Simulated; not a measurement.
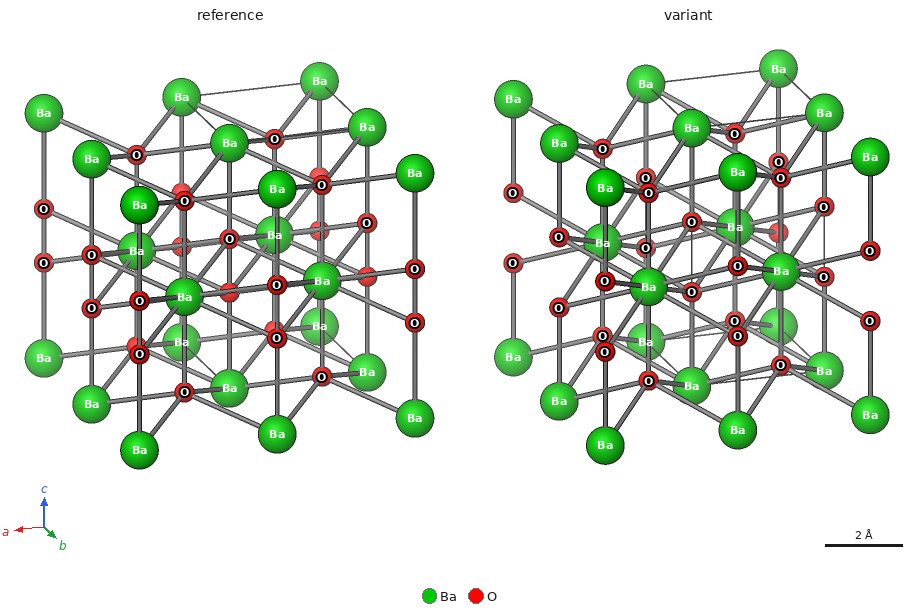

Left: a symmetric starting cell of BaO2. Right: the same structure after one change, at the same scale. A ball-and-stick model of the conventional cell (2 times the calculation's cell), repeated 2 × 2 × 1 with one cell outlined, seen from a free direction. Lengths and directions refer to the drawn axes.

All numbers below come from DFT PBE, scalar-relativistic, plane waves, PAW. Settings: plane-wave cutoff 420 eV; k-point mesh 10 × 10 × 10; occupations gaussian; smearing width 0.02 eV; no spin polarisation.

What distinguishes the right structure from the left one?

Answer. The cell is strained by +5.2 % along c and −3.8 % across it (volume −2.6 %) and the O atoms are displaced by 0.19 Å relative to the cell. No relaxation follows. The starting cell wasn't computed here and needn't be at equilibrium, so the pressure needn't be due to the change alone.

How do the computed properties respond?

Answer. The pressure is 1.5 GPa (not all of it need come from the change, since the unchanged cell can be under pressure at this level too). The principal stresses (compression positive) are −15.4 GPa along c and 9.9 GPa across it. The largest forces, 3.6 eV/Å, act on 2 O atoms of the calculation's cell. The forces point straight back along the displacements (cosine −1.00). Some distances before and after: O–O 1.482 → 1.945 Å, Ba–O 2.648 → 2.593 Å, Ba–O 2.788 → 2.763 Å. The space group stays I4/mmm (No. 139).

Timing: the PBE single point behind this (3 atoms in its input) took 2.2 s of wall time on one thread (processor not recorded). Command: `dft run input.yaml --threads 1 --pin off --max-ram 1331MiB --backend cpu --events-out ev --progress --plain --runs-dir out`. The program was a development build.
